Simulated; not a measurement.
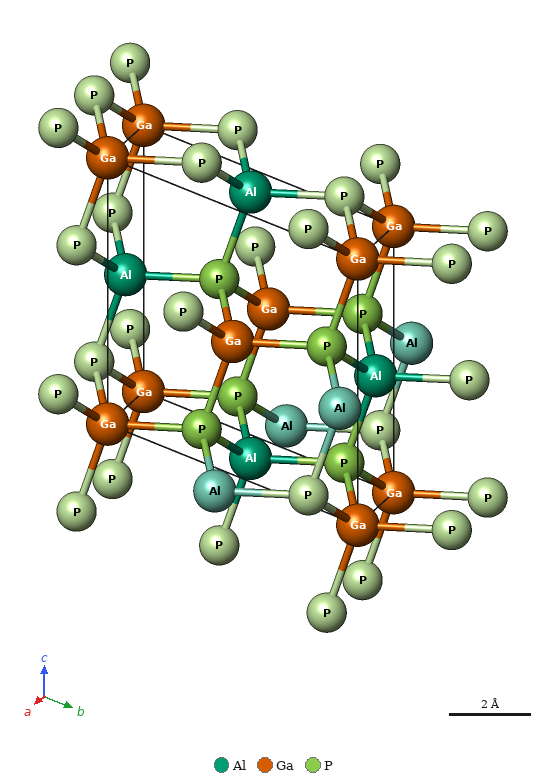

**Figure 1.** The input geometry (ball-and-stick view of the cell of the calculation, seen slightly off an axis; neighbours outside the cell are drawn fainter).

# AlGaP2: single-point calculation

AlGaP2 (8 atoms in the cell), computed with DFT, PBE, plane waves, PAW, no spin polarisation.

The structure derives from a Materials Project entry.

Input file:
```yaml
crystal:
  lattice:
    - [-3.8965743923, -0.0003947872, 0.0005456949]
    - [-0.000375838, 3.8931876514, 5.5049814626]
    - [0.0011654123, 3.8941072844, -5.5056326729]
  atoms:
    - { symbol: Al, position: [0.4999677954, 0.4999949165, 1.0000256137] }
    - { symbol: Al, position: [0.4999677954, -5.0835e-06, 0.5000256137] }
    - { symbol: Ga, position: [0.999926126, 0.4999539196, 0.5000065947] }
    - { symbol: Ga, position: [0.999926126, -4.60804e-05, 6.5947e-06] }
    - { symbol: P, position: [8.32183e-05, 0.3756690098, 0.1243267003] }
    - { symbol: P, position: [8.32183e-05, 0.8756690098, 0.6243267003] }
    - { symbol: P, position: [0.5000228603, 0.374382154, 0.6256410912] }
    - { symbol: P, position: [0.5000228603, 0.874382154, 0.1256410912] }
kpoints:
  mp_grid: { grid: [6, 4, 4] }
hamiltonian:
  xc: pbe
scf:
  occupations: { method: gaussian, width: 0.05 }
  algorithm: density_mixing
output:
  forces: true
  eigenvalues: true
  stress: true
```

Run on 1 thread of AMD EPYC (Zen 5), 32 GiB of memory available, shared host.

Command:
```bash
dft run input.yaml --threads 1 --pin off --max-ram 2560MiB --backend cpu --events-out ev --progress --plain --runs-dir out
```

Log:
```
Engine: dft, x86_64-unknown-linux-gnu
Pseudopotentials: kind: paw
Pseudopotential: Al, paw, valence charge 3, recommended cutoff 420 eV (normal), Al.paw
Pseudopotential: Ga, paw, valence charge 13, recommended cutoff 420 eV (normal), Ga.paw
Pseudopotential: P, paw, valence charge 5, recommended cutoff 420 eV (normal), P.paw
Functional definition: PBE
  parameter kappa = 0.804
  parameter beta = 0.06672455060314922
  exchange = pbe_x(kappa = kappa, mu = beta*pi^2/3)
  correlation = pbe_c(beta = beta)
Crystal: 8 atoms, lattice volume = 167.052 Å³
Basis set: ecut = 420 eV, 3269 PW (Γ), exchange–correlation on 54×96×96 points (8 copies of the dense FFT grid, shifted against one another)
Bands: 34, of which v1, the nominal top of the filled ones, is band 26 counted from 1 (25 counted from 0)
Symmetry: 2 space group operations
Space group: P1 (ITA 1), of the structure as read, at distance tolerance 5.5e-5 Å
k-points: 52 of 96 (time reversal used)
Non-local potential: Al, projectors of the file, l = 0: 2, l = 1: 2, l = 2: 1
Non-local potential: Ga, projectors of the file, l = 0: 2, l = 1: 2, l = 2: 3, l = 3: 1
Non-local potential: P, projectors of the file, l = 0: 2, l = 1: 2, l = 2: 2
PAW form: soft (Blöchl's): semilocal exchange-correlation on the pseudo side does not see the compensation charge
PAW one-centre angular grid: Al, 110 points (default); XC on 64 Gauss nodes
PAW one-centre angular grid: Ga, 590 points (default); XC on 64 Gauss nodes
PAW one-centre angular grid: P, 110 points (default); XC on 64 Gauss nodes
Initial density: superposition of atomic densities (neutral atoms: chi_scale 0, normalization atom), corrected by the library's trained network
Initial wavefunctions: pseudopotential atomic-orbital guess
Functional: x = pbe(κ = 0.804, μ = 0.2195149727645171), c = pbe(β = 0.06672455060314922)
SCF iter   1: F=—  HF=-11667.977825 eV  |F-HF|=—  |Δ(HF+E_count)|=         —  Δρ=1.38e-3  dr2=5.40e-3  ethr=1.77e-3  ⟨swp⟩=8.9  Hψ=9381  notcnv=0
preconditioner: auto → Resta (q_TF=auto, 2.246 Å⁻¹)  ε∞=3.9  [insulator: Δε(μ)=1.641 eV  Ē_g=12.147 eV  σ=0.050 eV  W_gap=1.00  n_scr=30 (ndim 8)  ℏωp=20.7 eV  f_vac=0.000  D(μ)=0.00/eV (n_scr^D=0)  ε∞_Penn≈3.9]
SCF iter   2: F=—  HF=-11667.973667 eV  |F-HF|=—  |Δ(HF+E_count)|=   4.16e-3  Δρ=9.24e-4  dr2=1.55e-3  ethr=1.04e-5  ⟨swp⟩=2.8  Hψ=3779  notcnv=0  defer=62
SCF iter   3: F=—  HF=-11667.973514 eV  |F-HF|=—  |Δ(HF+E_count)|=   1.53e-4  Δρ=3.55e-4  dr2=3.10e-4  ethr=2.98e-6  ⟨swp⟩=2.1  Hψ=2865  notcnv=0  defer=34
automatic band count: iteration 3 solves 33 bands in place of 34: the levels show a gap, and the empty bands left out lie too high to hold charge; the band table lists the bands solved (type scf.n_extra_bands for more)
SCF iter   4: F=—  HF=-11667.973566 eV  |F-HF|=—  |Δ(HF+E_count)|=   5.19e-5  Δρ=1.34e-4  dr2=4.66e-5  ethr=5.97e-7  ⟨swp⟩=2.1  Hψ=2913  notcnv=0  defer=34
SCF iter   5: F=—  HF=-11667.973673 eV  |F-HF|=—  |Δ(HF+E_count)|=   1.06e-4  Δρ=4.48e-5  dr2=4.26e-6  ethr=8.97e-8  ⟨swp⟩=2.8  Hψ=3018  notcnv=0  defer=34
SCF iter   6: F=—  HF=-11667.973680 eV  |F-HF|=—  |Δ(HF+E_count)|=   7.22e-6  Δρ=1.05e-5  dr2=2.49e-7  ethr=8.19e-9  ⟨swp⟩=2.0  Hψ=2443  notcnv=0  defer=34
SCF iter   7: F=-11667.973680 eV  HF=-11667.973680 eV  |F-HF|=7.89e-9  |Δ(HF+E_count)|=   4.06e-7  Δρ=1.81e-6  dr2=3.96e-9  ethr=1.92e-10  ⟨swp⟩=10.6  Hψ=8468  notcnv=0
SCF 1 converged in 7 iterations: F = -11667.973680 eV  dr2 = 3.96e-9
  greatest PAW one-centre occupation: 0.994 electrons in one spin orbital (limit 2), on the Ga atom at site 3 (counted from 0), in its partial waves of l = 2
```

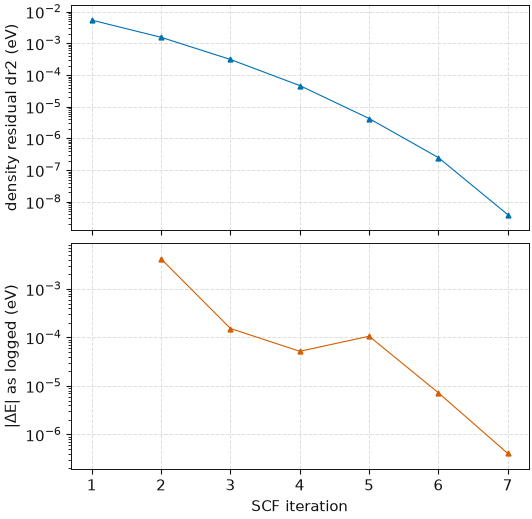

**Figure 2.** Convergence of the self-consistent field: density residual dr2 and size of the energy change against the SCF iteration. The residual falls at every step.

```
SCF converged after 7 iterations
Free energy (F): -11667.973680 eV
Harris-Foulkes:  -11667.973680 eV  (|F-HF|=7.89e-9)
Internal energy: -11667.973680 eV  (E = F + TS)
E sigma→0 (E₀):  -11667.973680 eV
Fermi energy:    6.574634 eV
--- Per-component energies (eV) ---
  E_band       = -136.270091
  E_kinetic    = 556.963235
  E_local      = -5198.482904  (includes V_loc(G=0)·N_el)
  E_nonlocal   = 1006.900829
  E_hartree    = 2388.223134
  E_xc         = -462.995243
  E_vxc        = -416.025402  (∫ρ·V_xc dr)
  E_paw        = -7191.238063  (= ΣΔE_a)
  E_vpaw       = -862.071613  (= ΣTr[D̂ρ^β])
  E_aug_tail   = -0.000195  (compensation charges beyond the density's cutoff)
  E_ewald      = -2767.344474
  E_smearing   = -0.000000  (= −TS)
  E_closure    = -0.000000  (closes the sum)
  Σ components = -11667.973680   (vs F -11667.973680, Δ=0.00e0)
--- Forces (eV/Å), atoms counted from 1 ---
  atom   1  Al    -0.00222871    -0.00116708    -0.00146693
  atom   2  Al    -0.00222871    -0.00116708    -0.00146693
  atom   3  Ga    -0.00161901     0.00004712     0.00068863
  atom   4  Ga    -0.00161901     0.00004712     0.00068863
  atom   5  P      0.00274386     0.00029798    -0.00860591
  atom   6  P      0.00274386     0.00029798    -0.00860591
  atom   7  P      0.00110386     0.00082206     0.00938351
  atom   8  P      0.00110386     0.00082206     0.00938351
  max |Σ_I F_I| component: 1.40e-6 eV/Å
--- Stress (GPa, compression-positive) ---
        0.035415      -0.006891       0.011850
       -0.006891       0.071216       0.012036
        0.011850       0.012036      -0.047795
  P = ⅓ Tr σ = 0.0196 GPa (0.196 kbar)
--- Band table (eV; the first three rows and the last of 52) ---
  k-point 0: bands = ["-8.5934", "-8.5784", "-8.5485", "-8.5141", "-8.5136", "-8.5120", "-8.4695", "-8.4544", "-8.4523", "-8.4429", "-6.0694", "-4.4004", "-4.1361", "-3.5242", "-0.4690", "-0.1660", "0.0988", "3.4280", "3.4363", "4.7755", "4.7920", "4.8821", "4.8944", "5.6929", "5.7412", "5.7463", "7.4049", "7.4844", "7.5544", "8.3992", "8.4421", "9.9475", "9.9535"]
  k-point 1: bands = ["-8.5900", "-8.5784", "-8.5456", "-8.5204", "-8.5134", "-8.5123", "-8.4673", "-8.4551", "-8.4527", "-8.4446", "-5.8901", "-4.7114", "-4.1585", "-3.6825", "-0.1054", "0.1073", "0.6783", "2.9816", "3.5835", "3.9538", "4.3538", "4.5435", "4.9378", "4.9467", "5.5472", "5.5628", "7.7383", "7.8279", "8.4775", "8.8647", "9.0482", "10.2493", "10.2622"]
  k-point 2: bands = ["-8.5827", "-8.5827", "-8.5345", "-8.5345", "-8.5129", "-8.5129", "-8.4615", "-8.4615", "-8.4486", "-8.4486", "-5.3851", "-5.3851", "-3.9688", "-3.9688", "0.2978", "0.2978", "2.2938", "2.2938", "2.9283", "2.9283", "4.0100", "4.0100", "5.2087", "5.2087", "5.2158", "5.2158", "8.1441", "8.1441", "8.5952", "8.5952", "10.6422", "10.6422", "10.6653"]
  k-point 51: bands = ["-8.5776", "-8.5673", "-8.5665", "-8.5488", "-8.5125", "-8.4836", "-8.4707", "-8.4543", "-8.4522", "-8.4477", "-4.4036", "-4.1387", "-3.5238", "-3.5230", "-0.6619", "-0.4702", "0.0973", "0.3495", "3.4235", "3.4366", "3.4380", "3.4538", "4.7808", "4.7936", "4.8838", "4.8993", "7.4034", "7.4121", "7.4146", "7.4155", "8.4034", "8.4062", "10.3265"]
```

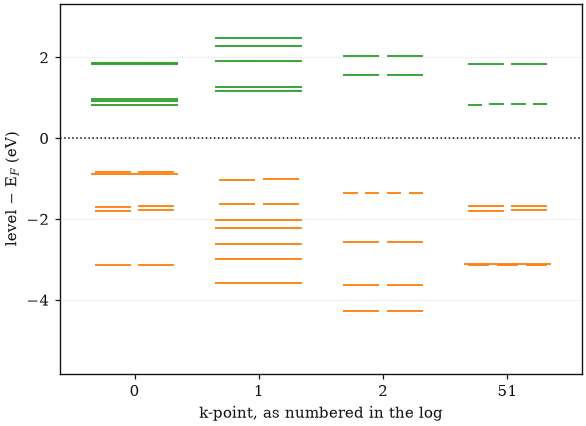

**Figure 3.** Kohn–Sham levels near the Fermi level (dotted) at the few k-points that the log prints; levels within 0.02 eV of each other stand side by side. Among these points the highest filled and lowest empty levels are 1.66 eV apart, which is the gap on the mesh.

Summary:

- outcome: converged
- space group (tolerance 0.01 Å): P-4m2 (115)
- electrons treated: 52
- free energy: −11667.9737 eV
- Fermi energy: 6.575 eV
- gap on the k-point mesh: 1.66 eV
- pressure: 0.02 GPa
- largest force (length of the vector): 0.009 eV/Å
- wall time: 10 s
- peak memory: 0.55 GiB

Settings chosen away from the usual ones: scf.algorithm set to density_mixing; basis.ecutwfc removed.
